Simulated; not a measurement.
# YAs: a single-point run

The task is a single-point run on YAs. The structure is shown as the input types it.

Computed with an electronic-structure code (DFT, PBE, norm-conserving pseudopotentials, the program's default files, scalar-relativistic, unless a step's input says otherwise).

### 1 The starting structure

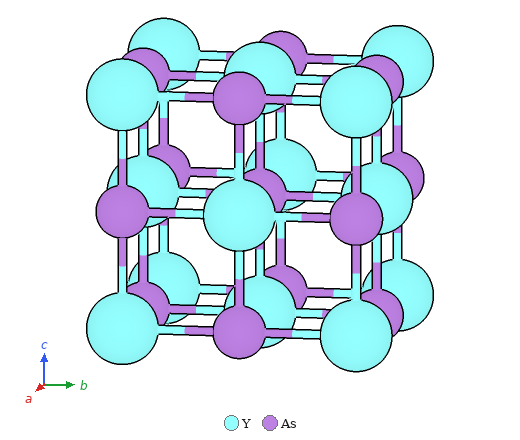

Start, viewed slightly off an axis; yttrium teal, arsenic purple. Atoms on the faces are drawn again on the opposite ones. The cell drawn here is the conventional one.

Coordinates:

```cif
data_structure
_symmetry_space_group_name_H-M 'P 1'
_symmetry_Int_Tables_number 1
_cell_length_a 3.2697
_cell_length_b 3.2697
_cell_length_c 3.2697
_cell_angle_alpha 60.000
_cell_angle_beta 60.000
_cell_angle_gamma 60.000
_cell_volume 24.72
loop_
_atom_site_label
_atom_site_type_symbol
_atom_site_fract_x
_atom_site_fract_y
_atom_site_fract_z
_atom_site_occupancy
Y1 Y 0.00000 0.00000 0.00000 1
As1 As 0.50000 0.50000 0.50000 1
```

### 2 Running it

Input file input.yaml:

```yaml
crystal:
  lattice:
    - [0.0, 2.3120004259, 2.3120004259]
    - [2.3120004259, 0.0, 2.3120004259]
    - [2.3120004259, 2.3120004259, 0.0]
  atoms:
    - { symbol: "Y", position: [0.0, 0.0, 0.0] }
    - { symbol: As, position: [0.5, 0.5, 0.5] }
kpoints:
  mp_grid: { grid: [11, 11, 11] }
scf:
  occupations: { method: fermi_dirac, width: 0.05 }
hamiltonian:
  xc: pbe
  pseudopotentials: { kind: nc }
output:
  forces: true
  stress: true
  eigenvalues: true
  efg: { contact_densities: true }
  populations: true
```

Run with:

```sh
> dft run input.yaml --threads 1 --pin off --max-ram 2048MiB --backend cpu --events-out ev --progress --plain --runs-dir out
```

The log of the run:

```text
Error: output.efg without hamiltonian.pseudopotentials.kind: paw|paw_fr|all_electron or hamiltonian.pseudopotentials.kind: all_electron — the all-electron EFG reconstruction needs the PAW one-centre densities; drop the efg request, or set kind: paw (paw_fr under spin-orbit coupling) (under a functional that reads the kinetic-energy density, kind: paw is refused in some combinations and carries risks of its own in the rest: see hamiltonian.xc for the refusals and hamiltonian.pseudopotentials.kind for the risks, both in the input reference; kind: paw is refused beside gw.static_remainder)
```

Run time: 0.02 s. Hardware: 1 thread of Arm Neoverse V1, shared host; peak memory 0.035 GiB.

### 3 Reading the log

The program refused the input before any cycle. The line that matters: «output.efg without hamiltonian.pseudopotentials.kind: paw|paw_fr|all_electron or hamiltonian.pseudopotentials.kind: all_electron — the all-electron EFG reconstruction needs the PAW one-centre densities; drop the efg request ...»

What was asked isn't available in this combination.

What to do: leave the request out or change the method.

### 4 Summary of results

```
quantity                            value
  ending                          refused
   cause  not implemented for this set-up
```

What this shows: Nothing from this run should be quoted.
